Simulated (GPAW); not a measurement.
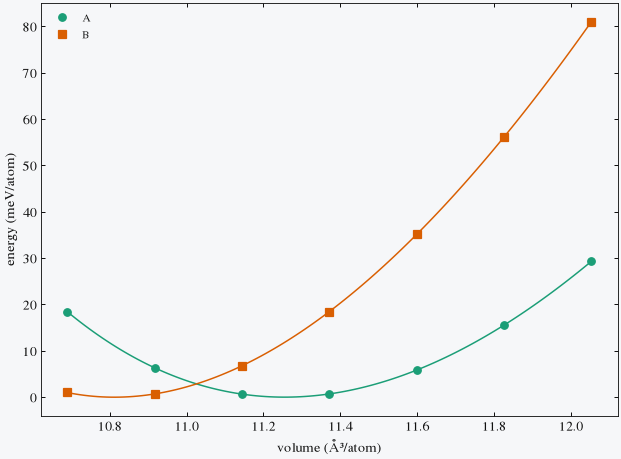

The figure compares two calculations of the energy against volume, each curve from its own zero. The first is for SnO₂, space group Fm-3m (No. 225).

The cell holds 3 atoms.

Method: PAW DFT in plane waves, on a grid or in atomic orbitals, no spin polarisation; energies at scaled volumes of the given cell, shape and fractions fixed, counted from the fit's minimum, third-order Birch-Murnaghan fit (GPAW 26.7.0). Level: r2SCAN.

| setting | value |
| --- | --- |
| k mesh | 9×9×9 |
| occupations | Fermi–Dirac |
| smearing width | 0.05 eV |
| potentials | GPAW PAW data sets (gpaw data 1.2.1) |
| wave cutoff | 800 eV |
| program settings | basis pw |

In the second, the level changes from r2SCAN to PBE.

**Which of A and B is the second calculation, and what did the change do?**

A. The equilibrium volume rises from 10.81 to 11.26 Å³/atom (+4.2 %) and the bulk modulus falls from 226 to 189 GPa (−16 %).

For r2SCAN, limits of the calculation: the fit and the printed pressures may not fully agree, or the minimum may lie near the end of the range.

V0 and the bulk modulus come from third-order Birch–Murnaghan fits.

Wall time of the runs with 3 atoms in the input: PBE equation of state, 2.8 min; r2SCAN equation of state, 7.6 min. They ran on one thread of Arm Neoverse V2. The times give a sense of scale, and aren't a controlled comparison. The hosts were shared, so the times are rough.
